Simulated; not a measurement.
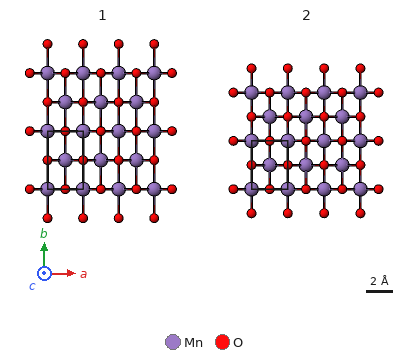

Two geometries of solid MnO$_{2}$ (set up in Pmmn) (coarse preliminary run), drawn at one scale. One is the start of a relaxation, the other its converged end. Style: ball-and-stick. Shown: the cell of the calculation, repeated 3 × 2 × 1 with one cell outlined, along the c axis.

The calculation used DFT PBE+U+D3(BJ), scalar-relativistic, plane waves, PAW. (plane-wave cutoff 420 eV; k-point mesh 6 × 4 × 4; occupations gaussian; smearing width 0.1 eV; U Mn 3.9 eV; collinear spin; cell and atoms relaxed; force threshold 0.0325 eV/Å; at most 70 steps)

Q: Which geometry has the lower energy?

A: Structure 2 is the relaxed one. Case: 2 of 2 Li taken out, relaxed. After 7 accepted moves (10 points after the start) the energy has fallen by 1.201 eV per cell of the calculation. The largest force component goes from 1.6 to 0.008 eV/Å. The pressure goes from −8.20 to 0.00 GPa. The line search rejected the trial step at point 4 of the run, counted from 0. The SCF was repeated twice at an unchanged geometry on a basis and grid sized afresh for the cell, which shifted the energy by 9.7 meV per cell of the calculation at most. The largest moves relative to the cell, 0.16 Å, are those of Mn atoms. By element the largest moves are Mn 0.16 Å, O 0.11 Å. The volume changes by −13.6 %, with a 2.836 → 2.896 Å (+2.1 %), b 4.631 → 3.854 Å (−16.8 %), c 5.734 → 5.829 Å (+1.6 %). Among the contacts that change: Mn–O 2.326 → 1.989 Å, Mn–O 1.923 → 1.826 Å, Mn–O 1.967 → 2.039 Å. Bond angles that change, for instance: O–Mn–O 169.0° → 151.4°, Mn–O–Mn 169.0° → 151.4°, O–Mn–O 95.1° → 104.9°. The space group stays Pmmn (No. 59).

The PBE+U+D3(BJ) cell relaxation behind this (6 atoms in its input) took 82 s of wall time on 2 threads of Arm Neoverse V2, with a peak memory of 0.53 GiB. The command was `dft run input.yaml --threads 2 --pin off --max-ram 5120MiB --backend cpu --events-out ev --progress --plain --runs-dir out`. The host was shared with other jobs. The program was a development build.
